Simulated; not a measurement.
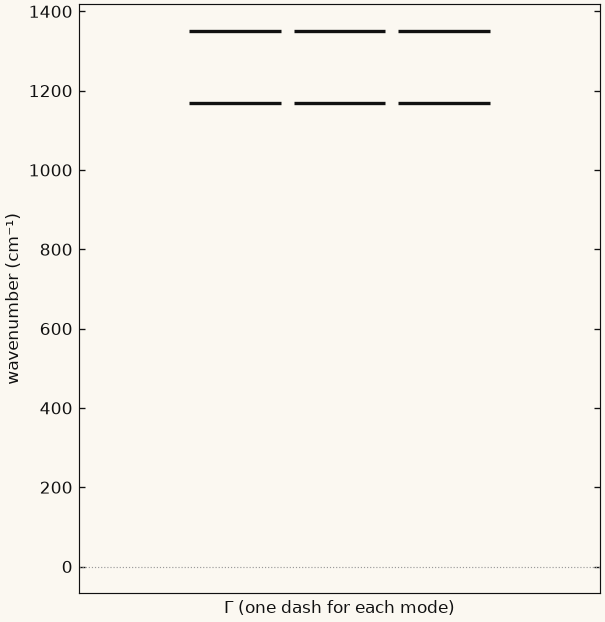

The figure shows the zone-centre optical phonon frequencies (the three acoustic modes are left out).

How it was computed, with an electronic-structure code: harmonic phonon frequencies at the zone centre with atoms at rest in the given cell, without the long-range term of polar modes, the three translations left out, imaginary frequencies are negative; plane waves with PAW datasets, Γ-centred k mesh. Level: PBEsol, no spin polarisation.

> For which of these solids was it computed?
A. InAg₃, Pm-3m (No. 221), 17.7 Å³/atom
B. VH₂, Fm-3m (No. 225), 6.2 Å³/atom
C. Ga, Cmcm (No. 63), 17.6 Å³/atom

B, VH₂: modes from 1168.2 to 1350.9 cm⁻¹. The others give: Ga, modes from 48.9 to 197.7 cm⁻¹; InAg₃, modes from 97.2 to 157.4 cm⁻¹.

For Ga, limits of the calculation: metal sensitive to the k mesh.

For InAg₃, limits of the calculation: metal sensitive to the k mesh.

For VH₂, limits of the calculation: metal sensitive to the k mesh.

Cost: 3 timed runs behind this (PBEsol phonon) needed 31 s to 4.7 min of wall time each, on one thread of Arm Neoverse V1 or Arm Neoverse V2. The hosts were shared, so the times are rough. The program was a development build.
